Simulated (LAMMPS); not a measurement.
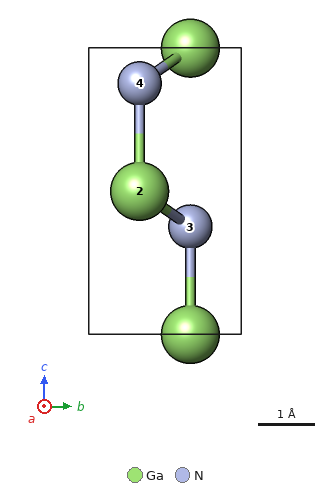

The input geometry (ball-and-stick view of the cell of the calculation, along the a axis; atoms are numbered from 1 in the order of the input). Near neighbours in the crystal (not all of them lie inside the picture): Ga has 4 N at 1.95 Å; N has 4 Ga at 1.95 Å.

# Geometry relaxation of GaN

The run: geometry relaxation of GaN (P6₃mc, 4 atoms in the cell). Method and program: classical potential GaN.sw (style sw) (LAMMPS 22 Jul 2025 update 4).

The structure derives from an entry of the Crystallography Open Database. The geometry comes from this level: r2SCAN.

### The program's output
```
using 1 OpenMP thread(s) per MPI task
Reading data file ...
  triclinic box = (0 0 0) to (3.1831496 2.7566884 5.1836257) with tilt (-1.5915748 0 -0)
WARNING: Triclinic box skew is large. LAMMPS will run inefficiently. (src/src/domain.cpp:221)
  1 by 1 by 1 MPI processor grid
  reading atoms ...
  4 atoms
  read_data CPU = 0.001 seconds
Neighbor list info ...
  max neighbors/atom: 2000, page size: 100000
  master list distance cutoff = 5.36
  ghost atom cutoff = 5.36
  binsize = 2.68, bins = 2 2 2
  1 neighbor lists, perpetual/occasional/extra = 1 0 0
  (1) pair sw, perpetual
      attributes: full, newton on
      pair build: full/bin/atomonly
      stencil: full/bin/3d
      bin: standard
Setting up cg style minimization ...
  Unit style    : metal
  Current step  : 0
WARNING: Energy due to 6 extra global DOFs will be included in minimizer energies
 (src/src/min.cpp:222)
Per MPI rank memory allocation (min/avg/max) = 4.083 | 4.083 | 4.083 Mbytes
   Step         PotEng         Press           Pxx            Pyy            Pzz            Pyz            Pxz            Pxy           Volume          Fmax
         0  -17.35898827 20418.77859035 24506.45320075 24506.45010536 12243.43246495 0.00000000 0.00000000 -0.00000000 45.48606511 0.22766660
        10  -17.36360033 -0.32181022 -14.66052157 -14.80918109 28.50427199 0.00000000 0.00000007 4.84061826 45.93365066 0.00055242
        20  -17.36360036 0.00463753 -0.01675544 -0.03813543 0.06880346 -0.00000000 0.00000007 -0.00680891 45.93364337 0.00000048
        21  -17.36360036 0.00012747 0.00125926 -0.00512034 0.00424348 -0.00000000 0.00000004 0.00738908 45.93364347 0.00000015
Loop time of 0.0020573 on 1 procs for 21 steps with 4 atoms

96.2% CPU use with 1 MPI tasks x 1 OpenMP threads

Minimization stats:
  Stopping criterion = force tolerance
  Energy initial, next-to-last, final =
     -17.3589882665056  -17.3636003553402  -17.3636003553402
  Force two-norm initial, final = 1.1385359 5.0420996e-07
  Force max component initial, final = 0.6957424 2.4404239e-07
  Final line search alpha, max atom move = 1 2.4404239e-07
  Iterations, force evaluations = 21 36

MPI task timing breakdown:
Section |  min time  |  avg time  |  max time  |%varavg| %total
---------------------------------------------------------------
Pair    | 0.0012769  | 0.0012769  | 0.0012769  |   0.0 | 62.07
Neigh   | 0          | 0          | 0          |   0.0 |  0.00
Comm    | 0.00011238 | 0.00011238 | 0.00011238 |   0.0 |  5.46
Output  | 0.00015942 | 0.00015942 | 0.00015942 |   0.0 |  7.75
Modify  | 0          | 0          | 0          |   0.0 |  0.00
Other   |            | 0.0005086  |            |       | 24.72

Nlocal:              4 ave           4 max           4 min
Histogram: 1 0 0 0 0 0 0 0 0 0
Nghost:            321 ave         321 max         321 min
Histogram: 1 0 0 0 0 0 0 0 0 0
Neighs:              0 ave           0 max           0 min
Histogram: 1 0 0 0 0 0 0 0 0 0
FullNghs:          196 ave         196 max         196 min
Histogram: 1 0 0 0 0 0 0 0 0 0

Total # of neighbors = 196
Ave neighs/atom = 49
Neighbor list builds = 0
Dangerous builds = 0
Setting up cg style minimization ...
  Unit style    : metal
  Current step  : 21
WARNING: Energy due to 6 extra global DOFs will be included in minimizer energies
 (src/src/min.cpp:222)
Per MPI rank memory allocation (min/avg/max) = 5.334 | 5.334 | 5.334 Mbytes
   Step         PotEng         Press           Pxx            Pyy            Pzz            Pyz            Pxz            Pxy           Volume          Fmax
        21  -17.36360036 0.00012747 0.00125926 -0.00512034 0.00424348 0.00000000 0.00000004 0.00738908 45.93364347 0.00000015
        22  -17.36360036 -0.00016683 -0.00436541 0.00045413 0.00341079 0.00000000 -0.00000001 -0.00375799 45.93364348 0.00000008
Loop time of 0.000184162 on 1 procs for 1 steps with 4 atoms

99.9% CPU use with 1 MPI tasks x 1 OpenMP threads

Minimization stats:
  Stopping criterion = force tolerance
  Energy initial, next-to-last, final =
     -17.3636003553402  -17.3636003553402  -17.3636003553402
  Force two-norm initial, final = 5.0474151e-07 2.7607076e-07
  Force max component initial, final = 2.4461337e-07 1.2515411e-07
  Final line search alpha, max atom move = 1 1.2515411e-07
  Iterations, force evaluations = 1 2

MPI task timing breakdown:
Section |  min time  |  avg time  |  max time  |%varavg| %total
---------------------------------------------------------------
Pair    | 9.3821e-05 | 9.3821e-05 | 9.3821e-05 |   0.0 | 50.94
Neigh   | 0          | 0          | 0          |   0.0 |  0.00
Comm    | 9.816e-06  | 9.816e-06  | 9.816e-06  |   0.0 |  5.33
Output  | 0          | 0          | 0          |   0.0 |  0.00
Modify  | 0          | 0          | 0          |   0.0 |  0.00
Other   |            | 8.052e-05  |            |       | 43.73

Nlocal:              4 ave           4 max           4 min
Histogram: 1 0 0 0 0 0 0 0 0 0
Nghost:            321 ave         321 max         321 min
Histogram: 1 0 0 0 0 0 0 0 0 0
Neighs:              0 ave           0 max           0 min
Histogram: 1 0 0 0 0 0 0 0 0 0
FullNghs:          196 ave         196 max         196 min
Histogram: 1 0 0 0 0 0 0 0 0 0

Total # of neighbors = 196
Ave neighs/atom = 49
Neighbor list builds = 0
Dangerous builds = 0
WARNING: No fixes with time integration, atoms won't move
Setting up Verlet run ...
  Unit style    : metal
  Current step  : 22
  Time step     : 0.001
Per MPI rank memory allocation (min/avg/max) = 2.958 | 2.958 | 2.958 Mbytes
   Step         PotEng         Press           Pxx            Pyy            Pzz            Pyz            Pxz            Pxy           Volume          Fmax
        22  -17.36360036 -0.00016683 -0.00436541 0.00045413 0.00341079 0.00000000 -0.00000001 -0.00375799 45.93364348 0.00000008
Loop time of 1.249e-06 on 1 procs for 0 steps with 4 atoms

240.2% CPU use with 1 MPI tasks x 1 OpenMP threads

MPI task timing breakdown:
Section |  min time  |  avg time  |  max time  |%varavg| %total
---------------------------------------------------------------
Pair    | 0          | 0          | 0          |   0.0 |  0.00
Neigh   | 0          | 0          | 0          |   0.0 |  0.00
Comm    | 0          | 0          | 0          |   0.0 |  0.00
Output  | 0          | 0          | 0          |   0.0 |  0.00
Modify  | 0          | 0          | 0          |   0.0 |  0.00
Other   |            | 1.249e-06  |            |       |100.00

Nlocal:              4 ave           4 max           4 min
Histogram: 1 0 0 0 0 0 0 0 0 0
Nghost:            321 ave         321 max         321 min
Histogram: 1 0 0 0 0 0 0 0 0 0
Neighs:              0 ave           0 max           0 min
Histogram: 1 0 0 0 0 0 0 0 0 0
FullNghs:          196 ave         196 max         196 min
Histogram: 1 0 0 0 0 0 0 0 0 0

Total # of neighbors = 196
Ave neighs/atom = 49
Neighbor list builds = 0
Dangerous builds = 0
```

### Trajectory as extended XYZ (Å, eV, eV/Å), 5 frames, from step=0 to step=22
```
4
Lattice="3.1831 0.0000 0.0000 -1.5916 2.7567 0.0000 0.0000 0.0000 5.1836" Properties=species:S:1:pos:R:3:forces:R:3 step=0 energy=-17.35899 pressure_GPa=2.04
Ga    0.0000    1.8378    5.1790    0.0000   0.0000   0.2277
Ga    1.5916    0.9189    2.5872    0.0000   0.0000   0.2277
N     0.0000    1.8378    1.9485    0.0000   0.0000  -0.2277
N     1.5916    0.9189    4.5403    0.0000   0.0000  -0.2277
4
Lattice="3.1906 0.0000 0.0000 -1.5954 2.7631 0.0000 0.0000 0.0000 5.2102" Properties=species:S:1:pos:R:3:forces:R:3 step=10 energy=-17.36360 pressure_GPa=-0.00
Ga   -0.0038    1.8389    5.1969   -0.0006   0.0000  -0.0004
Ga    1.5915    0.9178    2.5918    0.0006   0.0000  -0.0004
N    -0.0038    1.8389    1.9405   -0.0006   0.0000   0.0004
N     1.5915    0.9178    4.5456    0.0006   0.0000   0.0004
4
Lattice="3.1906 0.0000 0.0000 -1.5953 2.7631 0.0000 0.0000 0.0000 5.2102" Properties=species:S:1:pos:R:3:forces:R:3 step=20 energy=-17.36360 pressure_GPa=0.00
Ga   -0.0037    1.8389    5.1969    0.0000   0.0000   0.0000
Ga    1.5916    0.9178    2.5918    0.0000   0.0000   0.0000
N    -0.0037    1.8389    1.9405    0.0000   0.0000   0.0000
N     1.5916    0.9178    4.5456    0.0000   0.0000   0.0000
4
Lattice="3.1906 0.0000 0.0000 -1.5953 2.7631 0.0000 0.0000 0.0000 5.2102" Properties=species:S:1:pos:R:3:forces:R:3 step=21 energy=-17.36360 pressure_GPa=0.00
Ga   -0.0037    1.8389    5.1969    0.0000   0.0000   0.0000
Ga    1.5916    0.9178    2.5918    0.0000   0.0000   0.0000
N    -0.0037    1.8389    1.9405    0.0000   0.0000   0.0000
N     1.5916    0.9178    4.5456    0.0000   0.0000   0.0000
4
Lattice="3.1906 0.0000 0.0000 -1.5953 2.7631 0.0000 0.0000 0.0000 5.2102" Properties=species:S:1:pos:R:3:forces:R:3 step=22 energy=-17.36360 pressure_GPa=-0.00
Ga   -0.0037    1.8389    5.1969    0.0000   0.0000   0.0000
Ga    1.5916    0.9178    2.5918    0.0000   0.0000   0.0000
N    -0.0037    1.8389    1.9405    0.0000   0.0000   0.0000
N     1.5916    0.9178    4.5456    0.0000   0.0000   0.0000
```

The run was set up as follows.

### Input file
```
units metal
boundary p p p
atom_style atomic
read_data data.lmp
pair_style sw
pair_coeff * * GaN.sw Ga N
thermo_style custom step pe press pxx pyy pzz pyz pxz pxy vol fmax
thermo_modify format float %.8f
dump 1 all custom 10 dump.lmp id type x y z fx fy fz
dump_modify 1 sort id format float %.8f
thermo 10
fix 1 all box/relax tri 0.0 vmax 0.001
min_style cg
minimize 0.0 1.0e-6 400 4000
minimize 0.0 1.0e-6 400 4000
unfix 1
undump 1
write_dump all custom end.lmp id type x y z modify sort id format float %.8f
run 0
```

### File data.lmp
```
crystal

4 atoms
2 atom types

0.0 3.18314960 xlo xhi
0.0 2.75668842 ylo yhi
0.0 5.18362573 zlo zhi
-1.59157480 0.00000000 -0.00000000 xy xz yz

Masses

1 69.7230
2 14.0070

Atoms

1 1 0.00000000 1.83779228 5.17902864
2 1 1.59157480 0.91889614 2.58721578
3 2 0.00000000 1.83779228 1.94845673
4 2 1.59157480 0.91889614 4.54026960
```

Command:
```bash
lmp -in in.lmp -log none -nocite
```

### Key numbers

- outcome: converged
- space group (tolerance 0.01 Å): P6₃mc (186)
- potential energy: −17.3636 eV
- pressure: 0.00 GPa
- final volume: 45.93 Å³
- final cell: a = 3.191 Å, b = 3.191 Å, c = 5.210 Å, α = 90.00°, β = 90.00°, γ = 120.00°
- hardware: 1 thread of Intel Xeon @ 2.50GHz (Skylake/Cascade Lake), 189 GiB of memory available, shared host
- peak memory: 0.028 GiB

Time and hardware: the LAMMPS run behind this (4 atoms in its input) took 0.34 s of wall time on one thread of Intel Xeon at 2.5 GHz (Skylake/Cascade Lake). The machine was shared with other jobs, which can slow a run.
